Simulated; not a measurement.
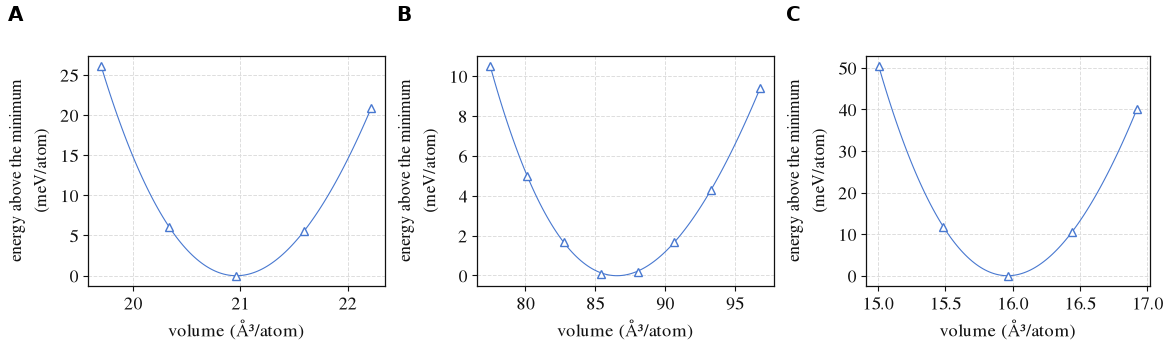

Each panel shows the energy above the minimum against volume for one of these solids: Rb, Im-3m (No. 229); TiSb₂, I4/mcm (No. 140); ZrPt₃, Pm-3m (No. 221).

Method: third-order Birch-Murnaghan fit to density functional energies at scaled volumes of the given relaxed cell, shape and atoms relaxed at each volume (as far as symmetry leaves them free); energies count from the fitted minimum; plane waves with PAW datasets, Γ-centred k mesh. Level: PBEsol, no spin polarisation.

### Which panel belongs to which solid?

A is TiSb₂ (energy above the minimum from 0.0 meV/atom to 26.1 meV/atom, V0 20.96 Å³/atom, B0 98.9 GPa); B is Rb (energy above the minimum from 0.1 meV/atom to 10.5 meV/atom, V0 86.56 Å³/atom, B0 2.96 GPa); C is ZrPt₃ (energy above the minimum from 0.0 meV/atom to 50.4 meV/atom, V0 15.96 Å³/atom, B0 250 GPa).

Time and hardware: 18 of the runs behind this needed 1.7 s to 1.8 min of wall time each (median 6.9 s), on 1 to 4 threads of Arm Neoverse V1 or Arm Neoverse V2. The hosts were shared with other jobs. The program was a development build.
